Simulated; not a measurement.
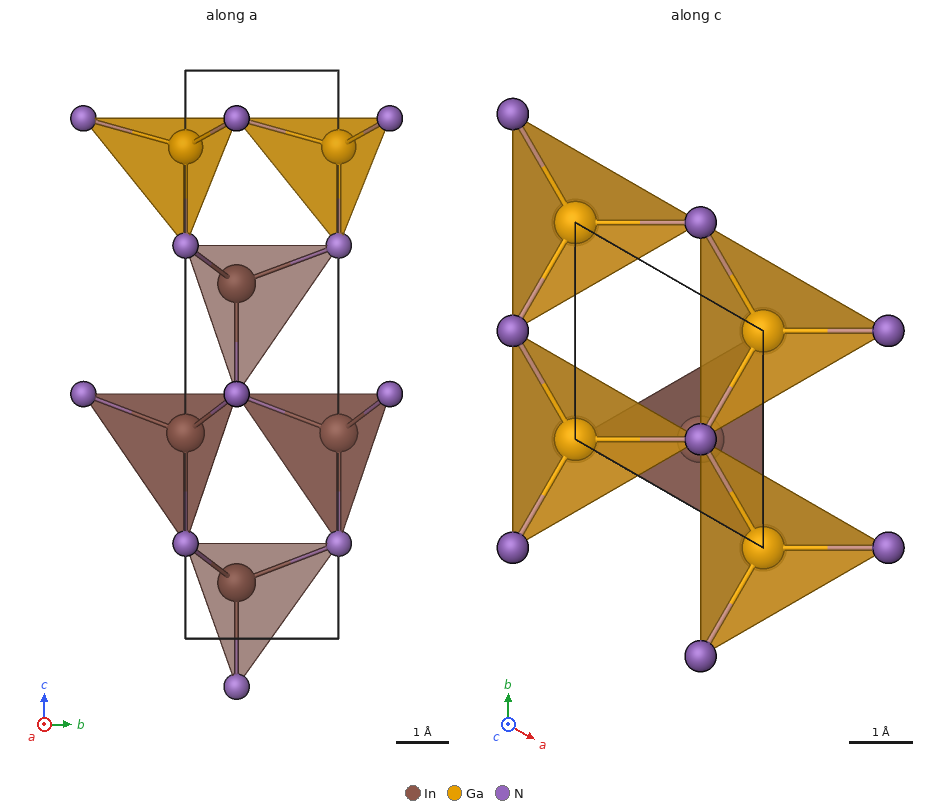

An orthographic polyhedral view of the structure, along the a axis and along the c axis. Thin lines show the conventional unit cell, with boundary atoms drawn in all their periodic places. Some neighbours outside the box are added.

In$_{3}$GaN$_{4}$, space group P3m1 (No. 156), a = 3.46 Å, b = 3.46 Å, c = 11.10 Å, α = 90.00°, β = 90.00°, γ = 120.00°.

Calculation details: DFT r2SCAN, scalar-relativistic, plane waves, PAW; 500 eV cutoff, k-points about 0.19 Å⁻¹ apart, Gaussian smearing of 0.03 eV, no spin polarisation.

### Is it conducting or gapped at this level?

A semiconductor at this level, with a gap of 0.25 eV on the k-mesh (the true edges may lie between mesh points, so the gap can be somewhat smaller).

### How far is the cell from zero pressure?

The computed pressure is 2.5 GPa (compressed: it would expand). The stress isn't hydrostatic: its largest component is 6.4 GPa in size.

The model was built from a structure listed in the Materials Project. The crystal was then opened or pressed together across a cut. It was the input of a calculation with the program.

At this level of theory the run's own cell isn't at rest (forces up to 2.1 eV/Å), so its distances can differ from those at equilibrium, the more so the softer the solid.

The r2SCAN single point behind this (8 atoms in its input) needed 12 s on 2 threads of Intel Xeon 6975P-C (Granite Rapids), with a peak memory of 0.72 GiB. The command was `dft run input.yaml --threads 2 --pin off --max-ram 5120MiB --backend cpu --events-out ev --progress --plain --runs-dir out`. The host was shared with other jobs. The program was a development build.
